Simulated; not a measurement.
Single-point calculation of BN (part 2 of 2)

The same run, continued: BN (slab, 24 atoms in the cell); DFT PBEsol, scalar-relativistic, plane waves, PAW, no spin polarisation; cutoff 420 eV, 11×4×1 k-mesh, Gaussian smearing of 0.05 eV. The structure derives from an entry of the Crystallography Open Database. It belongs to a series of runs on one base structure; here: (1 0 1) slab cut from the bulk.

Geometry of the input (Å; fractional positions):
```
2.5043  0.0000  0.0000
-1.2522  7.3465  0.0000
0.0000  0.0000  27.0876
N  0.1722  0.3444  0.2769
B  0.6867  0.3735  0.3024
B  0.9440  0.8880  0.3151
N  0.4585  0.9170  0.3406
N  0.7158  0.4316  0.3534
B  0.2303  0.4606  0.3789
B  0.4876  0.9751  0.3916
N  0.0021  0.0042  0.4171
N  0.2594  0.5187  0.4299
B  0.7739  0.5478  0.4554
B  0.0312  0.0623  0.4681
N  0.5457  0.0914  0.4936
N  0.8029  0.6059  0.5064
B  0.3175  0.6349  0.5319
B  0.5747  0.1495  0.5446
N  0.0893  0.1785  0.5701
N  0.3465  0.6930  0.5829
B  0.8610  0.7221  0.6084
B  0.1183  0.2366  0.6211
N  0.6328  0.2657  0.6466
N  0.8901  0.7802  0.6594
B  0.4046  0.8092  0.6849
B  0.6619  0.3238  0.6976
N  0.1764  0.3528  0.7231
```

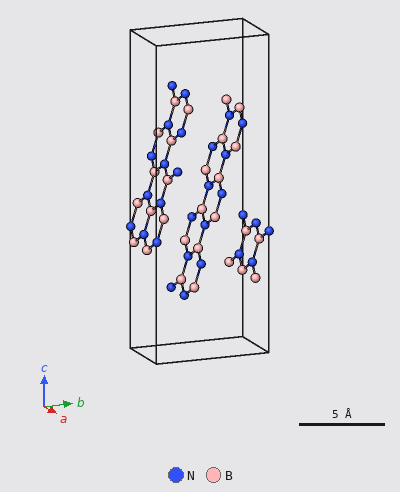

**Figure 1.** The structure as given in the input (ball-and-stick view of the 2 × 1 repeat of the cell, with the vacuum cut short, seen slightly off an axis). An atom can appear more than once, as a periodic image.

## Output, continued
```
SCF iter   1: F=—  HF=-6392.091032 eV  |F-HF|=—  |Δ(HF+E_count)|=         —  Δρ=1.63e-2  dr2=3.20e0  ethr=1.77e-3  p=-0.000 e·Å  D=-3.21e-11 V/Å  ΔV_dip=0.00 eV  dr2_dipole=8.95e-8  V_vac-E_F(+/−)=6.70/6.70 eV  ⟨swp⟩=8.0  Hψ=9040  notcnv=0  defer=318
efield: sawtooth ramp at fractional position 0.9800 (placed from the atoms, in the widest stretch of the axis that holds none; the zero of the levels goes with the place), width 0.0400; the density the first Hamiltonian is built on has a dipole p = -0.000 e·Å; the dipole correction subtracts the counter field D = -3.21e-11 V/Å, which shifts the + side's vacuum level by +0.00 eV against the − side's; the planar-averaged density in the ramp window peaks in size at 6.8e-6 e/Å³
preconditioner: auto → LDOS  [metal: Δε(μ)=0.014 eV  Ē_g=14.119 eV  σ=0.050 eV  W_gap=0.16  n_scr=72 (ndim 8)  ℏωp=16.3 eV  f_vac=0.485  D(μ)=10.30/eV (n_scr^D=60)  β→1.0]
SCF iter   2: F=—  HF=-6391.972328 eV  |F-HF|=—  |Δ(HF+E_count)|=   1.19e-1  Δρ=1.83e-2  dr2=4.06e0  ethr=1.77e-3  p=-0.000 e·Å  D=-6.77e-5 V/Å  ΔV_dip=0.00 eV  dr2_dipole=4.41e-4  V_vac-E_F(+/−)=6.95/6.95 eV  ⟨swp⟩=2.9  Hψ=2905  notcnv=0  defer=397
SCF iter   3: F=—  HF=-6391.889626 eV  |F-HF|=—  |Δ(HF+E_count)|=   8.27e-2  Δρ=4.34e-3  dr2=2.36e-1  ethr=1.77e-3  p=-0.000 e·Å  D=-9.22e-6 V/Å  ΔV_dip=0.00 eV  dr2_dipole=6.36e-7  V_vac-E_F(+/−)=6.95/6.95 eV  ⟨swp⟩=1.5  Hψ=1539  notcnv=0  defer=373
SCF iter   4: F=—  HF=-6391.883715 eV  |F-HF|=—  |Δ(HF+E_count)|=   5.91e-3  Δρ=2.04e-3  dr2=4.30e-2  ethr=2.46e-4  p=-0.000 e·Å  D=-5.07e-6 V/Å  ΔV_dip=0.00 eV  dr2_dipole=9.51e-6  V_vac-E_F(+/−)=6.99/6.99 eV  ⟨swp⟩=1.0  Hψ=1670  notcnv=0  defer=413
SCF iter   5: F=—  HF=-6391.881721 eV  |F-HF|=—  |Δ(HF+E_count)|=   1.99e-3  Δρ=1.56e-3  dr2=2.94e-2  ethr=4.48e-5  p=-0.000 e·Å  D=-6.81e-7 V/Å  ΔV_dip=0.00 eV  dr2_dipole=1.04e-6  V_vac-E_F(+/−)=7.04/7.04 eV  ⟨swp⟩=1.0  Hψ=1244  notcnv=0  defer=413
SCF iter   6: F=—  HF=-6391.880777 eV  |F-HF|=—  |Δ(HF+E_count)|=   9.44e-4  Δρ=1.21e-3  dr2=1.39e-2  ethr=3.06e-5  p=0.000 e·Å  D=3.73e-7 V/Å  ΔV_dip=-0.00 eV  dr2_dipole=1.92e-7  V_vac-E_F(+/−)=7.08/7.08 eV  ⟨swp⟩=1.2  Hψ=1371  notcnv=0  defer=413
SCF iter   7: F=—  HF=-6391.879178 eV  |F-HF|=—  |Δ(HF+E_count)|=   1.60e-3  Δρ=8.09e-4  dr2=4.20e-3  ethr=1.45e-5  p=0.000 e·Å  D=5.70e-6 V/Å  ΔV_dip=-0.00 eV  dr2_dipole=4.28e-7  V_vac-E_F(+/−)=7.12/7.12 eV  ⟨swp⟩=2.7  Hψ=1835  notcnv=0  defer=413
SCF iter   8: F=—  HF=-6391.879004 eV  |F-HF|=—  |Δ(HF+E_count)|=   1.74e-4  Δρ=5.47e-4  dr2=2.15e-3  ethr=4.38e-6  p=0.000 e·Å  D=1.21e-5 V/Å  ΔV_dip=-0.00 eV  dr2_dipole=7.99e-8  V_vac-E_F(+/−)=7.14/7.14 eV  ⟨swp⟩=2.8  Hψ=1967  notcnv=0  defer=413
SCF iter   9: F=—  HF=-6391.878905 eV  |F-HF|=—  |Δ(HF+E_count)|=   9.95e-5  Δρ=2.20e-4  dr2=3.01e-4  ethr=2.24e-6  p=0.000 e·Å  D=1.27e-5 V/Å  ΔV_dip=-0.00 eV  dr2_dipole=7.46e-7  V_vac-E_F(+/−)=7.14/7.14 eV  ⟨swp⟩=2.5  Hψ=2233  notcnv=0  defer=413
SCF iter  10: F=—  HF=-6391.879100 eV  |F-HF|=—  |Δ(HF+E_count)|=   1.95e-4  Δρ=1.16e-4  dr2=2.16e-4  ethr=3.13e-7  p=0.000 e·Å  D=9.48e-6 V/Å  ΔV_dip=-0.00 eV  dr2_dipole=2.57e-7  V_vac-E_F(+/−)=7.14/7.14 eV  ⟨swp⟩=2.0  Hψ=2168  notcnv=0  defer=413
SCF iter  11: F=—  HF=-6391.879128 eV  |F-HF|=—  |Δ(HF+E_count)|=   2.81e-5  Δρ=5.11e-5  dr2=1.80e-5  ethr=2.25e-7  p=0.000 e·Å  D=6.80e-6 V/Å  ΔV_dip=-0.00 eV  dr2_dipole=1.07e-7  V_vac-E_F(+/−)=7.13/7.13 eV  ⟨swp⟩=1.7  Hψ=1508  notcnv=0  defer=413
SCF iter  12: F=—  HF=-6391.879104 eV  |F-HF|=—  |Δ(HF+E_count)|=   2.43e-5  Δρ=3.04e-5  dr2=5.72e-6  ethr=1.88e-8  p=0.000 e·Å  D=5.13e-6 V/Å  ΔV_dip=-0.00 eV  dr2_dipole=2.60e-9  V_vac-E_F(+/−)=7.13/7.13 eV  ⟨swp⟩=2.3  Hψ=2126  notcnv=0  defer=413
SCF iter  13: F=—  HF=-6391.879105 eV  |F-HF|=—  |Δ(HF+E_count)|=   9.36e-7  Δρ=1.67e-5  dr2=1.51e-6  ethr=5.95e-9  p=0.000 e·Å  D=4.33e-6 V/Å  ΔV_dip=-0.00 eV  dr2_dipole=1.08e-8  V_vac-E_F(+/−)=7.13/7.13 eV  ⟨swp⟩=2.1  Hψ=1747  notcnv=0  defer=413
SCF iter  14: F=—  HF=-6391.879106 eV  |F-HF|=—  |Δ(HF+E_count)|=   1.03e-6  Δρ=6.37e-6  dr2=1.81e-7  ethr=1.58e-9  p=0.000 e·Å  D=3.63e-6 V/Å  ΔV_dip=-0.00 eV  dr2_dipole=1.28e-8  V_vac-E_F(+/−)=7.13/7.13 eV  ⟨swp⟩=2.3  Hψ=1949  notcnv=0  defer=413
SCF iter  15: F=-6391.879106 eV  HF=-6391.879106 eV  |F-HF|=4.96e-7  |Δ(HF+E_count)|=   2.01e-7  Δρ=4.16e-6  dr2=9.79e-8  ethr=1.04e-10  p=0.000 e·Å  D=3.30e-6 V/Å  ΔV_dip=-0.00 eV  dr2_dipole=8.29e-9  V_vac-E_F(+/−)=7.13/7.13 eV  ⟨swp⟩=32.4  Hψ=17752  notcnv=0
SCF 1 converged in 15 iterations: F = -6391.879106 eV  dr2 = 9.79e-8
  greatest PAW one-centre occupation: 0.811 electrons in one spin orbital (limit 2), on the N atom at site 23 (counted from 0), in its partial waves of l = 0
WARN: The output density's exchange-correlation potential varies sharply where the density is thin. Do not read a vacuum level from v_tot or v_xc, or from such a field of the output density. On a cell that repeats whose density bears no net charge and no dipole along the vacuum's axis use v_es (v_loc + v_h of the components); under efield.dipole_correction with no amplitude use v_es + v_field, which holds any external_charges[].barrier, or the levels of the report's work_function block, which leave it out; under a non-zero efield.amplitude the vacuum is tilted and has no level; on a cell that repeats and bears such a dipole with no correction it is tilted too, and efield.dipole_correction with no amplitude gives each side of its ramp a level where efield: is served; in a cell that repeats whose density bears a net charge (total_charge, or a fill off its count) it is curved and has none; of a slab under crystal.periodic whose density bears no net charge use v_es, which has a level on each side, short of where the two are joined; of another it falls or rises all the way out and has none; of a slab beside external_charges read slab_vacuum_level instead, which it has where they leave it neutral. The grid or the basis barely resolves most such structure, and the values can differ between equally converged runs; as a rule a tighter scf.convergence.dr2_threshold does not remove it. Where the density itself ripples (under the LDA too) a higher basis.ecutwfc lessens it. The files hold the spikes' plane waves up to the density's cutoff. Files: v_tot_of_output_density and the like, and their columns of v_z.tsv (output.write_potential); v_xc_of_output_density and the like, and their columns of v_comp_z.tsv (output.write_potential_components). Measured: with its Gaussian average of σ = 0.25 Å subtracted twice, the exchange-correlation potential is over 0.1 eV at 205 of the grid points where the equally averaged density (valence and model cores) is under 1e-3 e/Å³, and 0.280 eV at the most among them, at an averaged density of 4.5e-7 e/Å³. The input density's (outcome.potential() and, of a run that writes arrays, v_tot and v_xc) is over 0.1 eV, so measured, at 3803 points of its own thin density, 0.261 eV at the most. See output.write_potential in the manual, Limitations
SCF converged after 15 iterations
Free energy (F): -6391.879106 eV
Harris-Foulkes:  -6391.879106 eV  (|F-HF|=4.96e-7)
Internal energy: -6391.859819 eV  (E = F + TS)
E sigma→0 (E₀):  -6391.869463 eV
Entropy (-TS):   -0.019287 eV (-0.804 meV/atom)
Fermi energy:    -1.241247 eV
Dipole field:    D = -0.000074 V/Å  (p = -0.000205 e·Å, saw-weighted, corrected)
Work function:   Φ+ = 7.1281 eV   Φ− = 7.1261 eV
Levels:          The Fermi level and band energies are counted from a zero that moves with the ramp; work functions are not
--- Per-component energies (eV) ---
  E_band       = -906.952314
  E_kinetic    = 2168.891796
  E_local      = -63503.799576  (includes V_loc(G=0)·N_el)
  E_nonlocal   = 697.052328
  E_hartree    = 30676.612851
  E_xc         = -1083.842208
  E_vxc        = -1349.674822  (∫ρ·V_xc dr)
  E_paw        = -2384.435666  (= ΣΔE_a)
  E_vpaw       = -272.657045  (= ΣTr[D̂ρ^β])
  E_aug_tail   = 0.001142  (compensation charges beyond the density's cutoff)
  E_efield     = 0.000000  (sawtooth field / dipole correction)
  E_vefield    = 0.000000  (∫n·V_field dr)
  E_ewald      = 27037.145796
  E_core_change = 0.513717  (= ΣΔE_core)
  E_smearing   = -0.019287  (= −TS)
  E_closure    = -0.000000  (closes the sum)
  Σ components = -6391.879106   (vs F -6391.879106, Δ=0.00e0)
--- Forces (eV/Å), atoms counted from 1 ---
  atom   1  N     -0.00002239     0.16143312     1.52933936
  atom   2  B      0.00002914    -0.76111246    -2.78830538
  atom   3  B     -0.00002649     0.46974498     0.69183970
  atom   4  N      0.00001643    -0.58328713    -1.48047165
  atom   5  N     -0.00001637     0.56154959     1.58950345
  atom   6  B      0.00001103    -0.20336081    -0.61169270
  atom   7  B     -0.00000266     0.36844804     1.05105686
  atom   8  N      0.00000403    -0.20571824    -0.53564812
  atom   9  N      0.00001066     0.18095972     0.48933006
  atom  10  B     -0.00000811    -0.11755273    -0.29047328
  atom  11  B      0.00000470     0.13512621     0.33877143
  atom  12  N     -0.00000631    -0.13050852    -0.33651421
  atom  13  N      0.00000636     0.13048860     0.33642263
  atom  14  B     -0.00000495    -0.13510311    -0.33865256
  atom  15  B      0.00000771     0.11757315     0.29055120
  atom  16  N     -0.00001025    -0.18101200    -0.48950968
  atom  17  N     -0.00000407     0.20571582     0.53560469
  atom  18  B      0.00000260    -0.36846079    -1.05107147
  atom  19  B     -0.00000944     0.20336202     0.61170054
  atom  20  N      0.00001611    -0.56156653    -1.58956813
  atom  21  N     -0.00001793     0.58330212     1.48055337
  atom  22  B      0.00002767    -0.46975234    -0.69192486
  atom  23  B     -0.00002282     0.76117299     2.78848980
  atom  24  N      0.00001780    -0.16138758    -1.52923251
  max |Σ_I F_I| component: 9.85e-5 eV/Å
--- Stress (GPa, compression-positive) ---
       -2.877428      -0.000163       0.000064
       -0.000163      -0.414984       0.505179
        0.000064       0.505177       1.032613
  P = ⅓ Tr σ = -0.7533 GPa (-7.533 kbar)
--- Band table (eV; the first three rows and the last of 23) ---
  k-point 0: bands = ["-20.6947", "-20.6351", "-20.0183", "-19.9672", "-19.3191", "-19.3127", "-18.5432", "-18.5267", "-17.7140", "-17.7008", "-15.6133", "-15.6100", "-11.5825", "-11.5802", "-10.1462", "-10.1402", "-8.7839", "-8.4070", "-8.4011", "-8.3012", "-7.4724", "-7.2230", "-7.2194", "-7.0746", "-6.5910", "-6.5437", "-6.5355", "-6.5264", "-6.5007", "-6.4277", "-5.8789", "-5.8662", "-5.7750", "-5.3781", "-5.1606", "-5.1453", "-4.8695", "-4.8634", "-4.7349", "-4.4423", "-4.4247", "-4.4132", "-3.2324", "-3.1342", "-3.0225", "-3.0219", "-1.5068", "-1.4900", "-1.2955", "-1.2695", "1.8879", "1.9648", "2.2622", "3.0624", "3.2238", "3.4538", "4.1130", "4.7196", "5.0532", "5.2518", "5.4340", "5.8251", "6.0445", "6.0555", "6.4610", "6.4883", "6.6334", "6.7992", "7.1166", "7.2404", "7.4380", "7.4618"]
  k-point 1: bands = ["-20.6844", "-20.6392", "-20.0224", "-19.9686", "-19.3457", "-19.2888", "-18.5659", "-18.5052", "-17.7297", "-17.6853", "-15.6135", "-15.6088", "-11.5991", "-11.5618", "-10.1606", "-10.1241", "-8.6194", "-8.4187", "-8.3862", "-8.1833", "-7.5133", "-7.2321", "-7.2249", "-7.2178", "-6.8429", "-6.5453", "-6.5416", "-6.5373", "-6.5245", "-6.3045", "-5.9217", "-5.8779", "-5.8671", "-5.3482", "-5.1585", "-5.1474", "-4.8744", "-4.8582", "-4.7883", "-4.4399", "-4.4272", "-4.3709", "-3.2179", "-3.0493", "-3.0225", "-3.0221", "-1.4794", "-1.4508", "-1.2789", "-1.2513", "1.6571", "2.1522", "2.6867", "3.2538", "3.4087", "3.5319", "4.3696", "4.7331", "4.7861", "5.2849", "5.4847", "5.6041", "5.8155", "5.9606", "6.1735", "6.3862", "6.5234", "6.8267", "6.8873", "7.0440", "7.1528", "7.3923"]
  k-point 2: bands = ["-20.6697", "-20.6477", "-20.0270", "-19.9696", "-19.3588", "-19.2784", "-18.5782", "-18.4940", "-17.7383", "-17.6769", "-15.6136", "-15.6078", "-11.6058", "-11.5531", "-10.1672", "-10.1159", "-8.4267", "-8.3824", "-8.3017", "-8.0836", "-7.7917", "-7.2470", "-7.2262", "-7.2170", "-7.0326", "-6.5788", "-6.5517", "-6.5388", "-6.5230", "-6.3132", "-5.9697", "-5.8766", "-5.8684", "-5.3873", "-5.1546", "-5.1512", "-4.8746", "-4.8529", "-4.8118", "-4.4338", "-4.4333", "-4.3485", "-3.1917", "-3.0225", "-3.0222", "-2.9817", "-1.4519", "-1.4184", "-1.2588", "-1.2307", "1.5536", "2.1856", "3.3838", "3.3884", "3.7895", "3.8859", "4.3151", "4.3397", "4.9286", "4.9620", "5.2357", "5.5393", "5.6742", "5.7970", "5.9645", "6.2147", "6.3890", "6.4962", "6.9107", "6.9498", "7.1218", "7.2022"]
  k-point 22: bands = ["-18.3427", "-18.3373", "-17.8711", "-17.8208", "-17.5155", "-17.5130", "-17.1900", "-17.1887", "-16.6899", "-16.6876", "-14.6256", "-14.6255", "-12.0472", "-12.0468", "-11.6110", "-11.5990", "-11.1496", "-11.1290", "-10.6954", "-10.6932", "-9.9019", "-9.8892", "-9.3534", "-9.3492", "-8.5133", "-8.5086", "-8.3454", "-8.3208", "-7.6855", "-7.6670", "-7.2489", "-7.2277", "-6.4729", "-6.4699", "-5.1280", "-4.9328", "-4.5345", "-4.1249", "-3.8820", "-3.7413", "-3.6004", "-3.5004", "-3.1108", "-3.0990", "-1.7724", "-1.7718", "-1.0525", "-1.0514", "-0.7839", "-0.7829", "0.7487", "0.7624", "1.7194", "1.8250", "2.1496", "2.2013", "2.5463", "2.8308", "2.9892", "3.3354", "4.1938", "4.2267", "6.2343", "6.2761", "6.6269", "7.2711", "7.6676", "7.8249", "8.0658", "8.4315", "8.8754", "9.0171"]
```

## Key numbers

- outcome: converged
- electrons treated: 96
- free energy: −6391.8791 eV
- work function, top face: 7.13 eV
- work function, bottom face: 7.13 eV
- Fermi energy: −1.241 eV
- gap on the k-point mesh: none (metallic)
- work function (upper face): 7.13 eV
- largest force (length of the vector): 2.891 eV/Å
- hardware: 2 threads of Arm Neoverse V2, 24 GiB of memory available, shared host
- wall time: 74 s (CPU time 2.5 min)
- peak memory: 1.1 GiB

## Remarks

The program warns: the k-point mesh lowers the symmetry that the run can use; the exchange-correlation potential is rough where the density is thin.
